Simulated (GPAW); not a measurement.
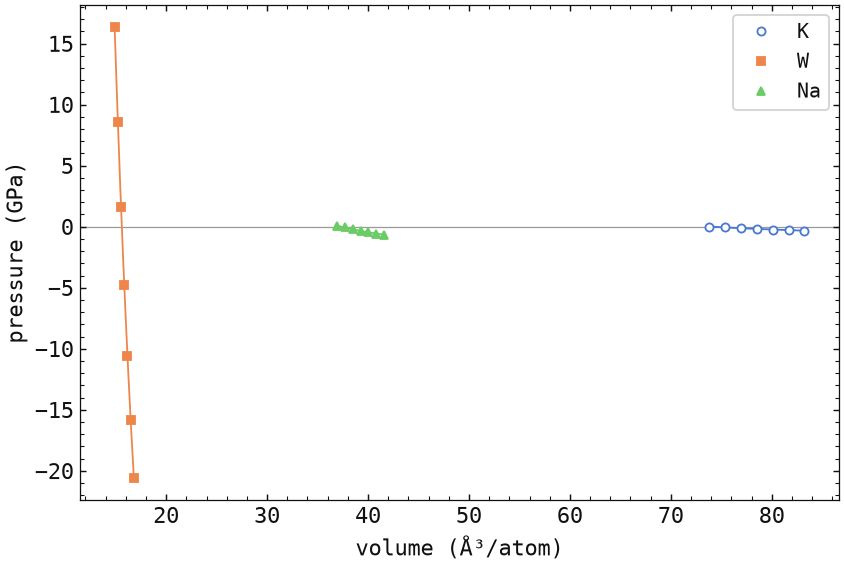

The figure shows the pressure against volume, with one curve for each element, for K, Na and W (all in space group Im-3m (No. 229)).

How it was computed, with GPAW 26.7.0: PAW DFT in plane waves, on a grid or in atomic orbitals, no spin polarisation; energies at scaled volumes of the given cell, shape and fractions fixed, counted from the fit's minimum, third-order Birch-Murnaghan fit. Level: AM05.

- occupations: Fermi–Dirac
- smearing width: 0.05 eV
- potentials: PAW data sets made by gpaw setup for the functional

Settings that differ: K: wave cutoff 600 eV, k mesh 7×7×7; W: wave cutoff 600 eV, k mesh 12×12×12; Na: wave cutoff 800 eV, k mesh 7×7×7.

Tabulate the plotted points.

K:
```tsv
volume (Å³/atom)	pressure (GPa)
73.81	0.01
75.38	-0.06
76.95	-0.13
78.52	-0.18
80.09	-0.24
81.66	-0.28
83.23	-0.33
```

W:
```tsv
volume (Å³/atom)	pressure (GPa)
14.90	16.32
15.21	8.60
15.53	1.59
15.85	-4.78
16.16	-10.57
16.48	-15.82
16.80	-20.56
```

Na:
```tsv
volume (Å³/atom)	pressure (GPa)
36.90	0.09
37.69	-0.06
38.47	-0.21
39.26	-0.34
40.04	-0.46
40.83	-0.56
41.61	-0.66
```

Caveats: the fit and the printed pressures may not fully agree, or the minimum may lie near the end of the range (K).

Cost: 3 timed runs behind this (AM05 equation of state) took 53 to 70 s of wall time each, on one thread of various Arm Neoverse and Intel Xeon processors. The hosts were shared with other jobs.
